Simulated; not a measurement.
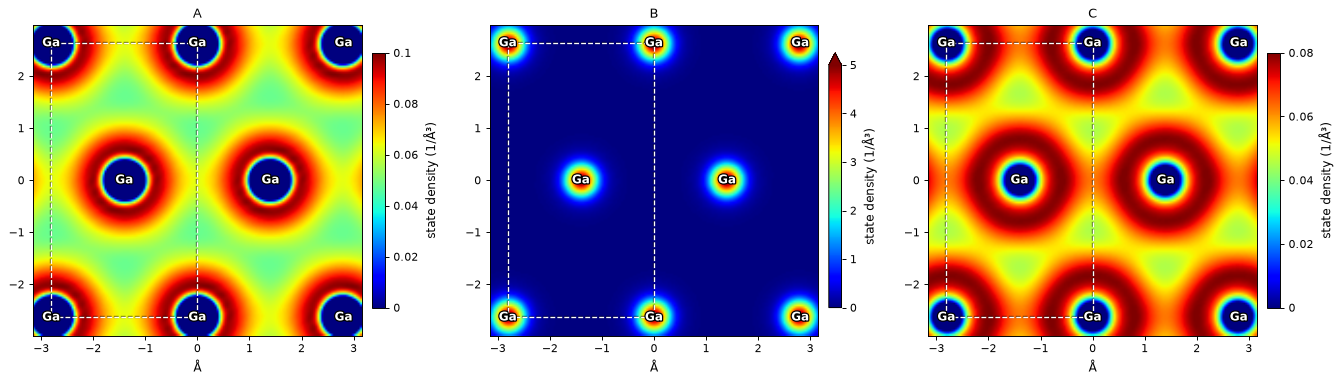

Ga: densities of the states in three energy windows, on the (101) plane of the conventional cell.

Space group I4/mmm; the calculation finds a residual pressure of about 4 GPa at this fixed cell.

Computed with DFT PBE, scalar-relativistic, plane waves, PAW.

The plotted fields are those of the smooth pseudo-waves, so they aren't physical inside the PAW spheres.

```yaml
crystal:
  lattice:
    - [2.80800, 0.00000, 0.00000]
    - [0.00000, 2.80800, 0.00000]
    - [0.00000, 0.00000, 4.45800]
  atoms:
    - { symbol: Ga, position: [0.00000, 0.00000, 0.00000] }
    - { symbol: Ga, position: [0.50000, 0.50000, 0.50000] }
```

Question: Match the panels to the energy ranges (zero at the Fermi level): −15.2 to −14.6 eV, −11.6 to −7.7 eV and 0.0 to +1.2 eV.

Answer: Panel A: −11.6 to −7.7 eV, the lower third of the occupied valence band, mainly Ga 4p (50 %) and Ga 4s (50 %).
Panel B: −15.2 to −14.6 eV, a separate group of bands (semicore or deep states), mainly Ga 3d (over 95 %).
Panel C: 0.0 to +1.2 eV, the empty states just over the Fermi level, mainly Ga 4p (70 %) and Ga 4s (30 %).
The characters are Löwdin shares on a minimal set of atomic orbitals. At the bottom of an sp band the diffuse p orbitals of such a set take a share of s-like charge between the atoms, so the p share there is overstated.

Cost of the run: 7.7 s on 1 thread of Arm Neoverse N1, on a shared host, peak memory 0.34 GiB.
